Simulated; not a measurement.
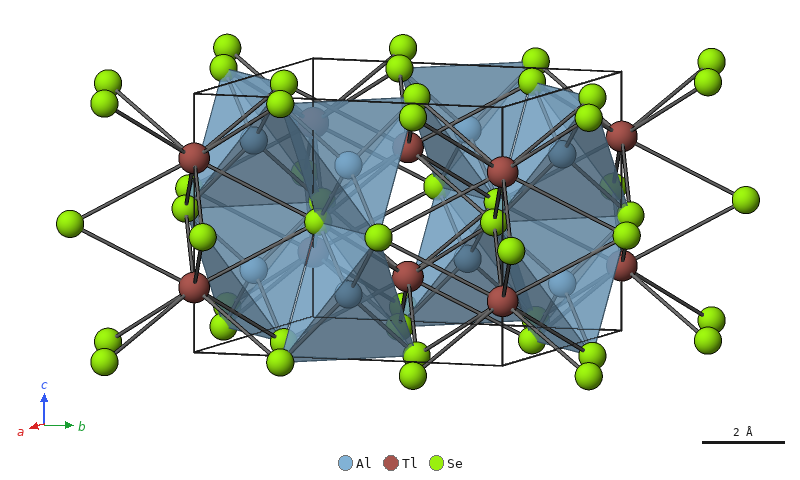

The figure gives a polyhedral picture of the atoms, viewed slightly off an axis. The wireframe shows the conventional unit cell. Some neighbours outside the box are added.

AlTlSe2, space group I4/mcm (No. 140), a = 8.072 Å, b = 8.072 Å, c = 6.350 Å, α = 90.00°, β = 90.00°, γ = 90.00°. The model was built from a structure as deposited in the Crystallography Open Database. Earlier steps of the study, as a rule a relaxation of our own, may have changed the cell and positions, so they can lie some per cent off the listed ones. An electronic-structure calculation with the program was run on it.

This one geometry was computed with an electronic-structure code (DFT, plane waves, PAW) at five levels of theory: r2SCAN, HSE06, PBE with spin-orbit coupling, PBE0 and PBE.

### How does the band gap change with the level of theory?

PBE with spin-orbit coupling: a gap of 0.31 eV, indirect; PBE: a gap of 0.49 eV, indirect; r2SCAN: a gap of 0.84 eV, indirect; HSE06: a gap of 0.99 eV, indirect; PBE0: a gap of 1.59 eV, indirect.

### Collect the results in a table.

| level | cutoff (eV) | k-mesh of the run's cell | gap (eV) | pressure (GPa) |
| --- | --- | --- | --- | --- |
| r2SCAN | 500 | 6×6×6 | 0.84 | 0.8 |
| HSE06 | 420 | 4×4×4 | 0.99 | 0.9 |
| PBE with spin-orbit coupling | 420 | 6×6×6 | 0.31 | 2.0 |
| PBE0 | 420 | 4×4×4 | 1.59 | 0.8 |
| PBE | 420 | 6×6×6 | 0.49 | 2.1 |

Gaps are taken on the k-mesh or band path of each run.

Cost: 5 timed runs behind this (inputs of 8 atoms) took 8.8 s to 2.3 min of wall time each (median 16 s), on 2 threads of AMD EPYC 7R13 (Zen 3), plus one NVIDIA H100 GPU for 3 of the runs. Among them: PBE band structure, 12 s on 2 threads; PBE0 single point, 2.3 min on one NVIDIA H100 GPU, with 2 threads. This isn't a like-for-like benchmark. The hosts were shared, and the program was a development build.
